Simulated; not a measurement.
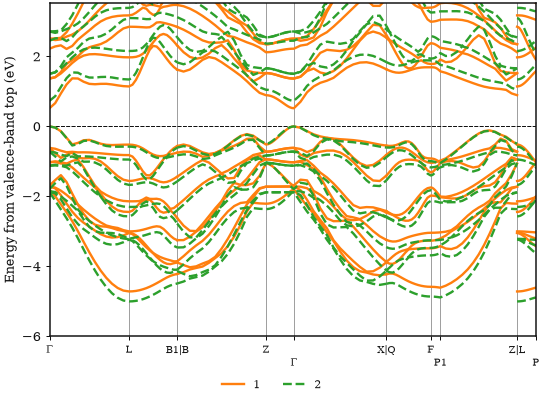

Band structures of Bi₂Te₂Se, space group R-3m (No. 166), 5 atoms in the primitive cell (a = 4.322 Å, c = 31.757 Å (hexagonal axes)), by two methods on the same cell. Each is counted from its own valence-band top.

### Which curve is which? The methods: r2SCAN, BLYP.

1 is BLYP; 2 is r2SCAN. BLYP gives a gap of 0.52 eV along the path and r2SCAN gives a gap of 0.73 eV along the path.

Settings. BLYP: built-in PAW, no spin polarisation, no spin-orbit coupling, 7×7×7 k mesh, 420 eV cutoff, Fermi-Dirac smearing of 0.05 eV. r2SCAN: built-in PAW, no spin polarisation, no spin-orbit coupling, 7×7×7 k mesh, 500 eV cutoff, Fermi-Dirac smearing of 0.05 eV.

In reduced coordinates of the cell that was run, L is (0.5, 0, 0), B1 is (0.5, 0.176, −0.176), B is (0.824, 0.5, 0.176), Z is (0.5, 0.5, 0.5), X is (0.338, 0, −0.338), Q is (0.662, 0.338, 0), F is (0.5, 0.5, 0), P1 is (0.662, 0.662, 0.176) and P is (0.824, 0.338, 0.338). The cell is at 4 GPa in BLYP and 0 GPa in r2SCAN. The PAW data sets were made with another functional. With spin-orbit coupling the bands at Γ invert, which makes this a topological insulator. The cell is a database's computed one. Spin-orbit coupling is left out, which matters for Bi, Te and Se.

Wall times with 5 atoms in the input: BLYP band structure, 47 s on 2 threads of Intel Xeon at 2.5 GHz (Skylake/Cascade Lake); r2SCAN band structure, 54 s on 2 threads of Arm Neoverse V1. Launch command: `dft run input.yaml --threads 2 --pin off --max-ram 5632MiB --backend cpu --events-out ev --progress --plain --runs-dir out`. This isn't a like-for-like benchmark. The hosts were shared, and the program was a development build.
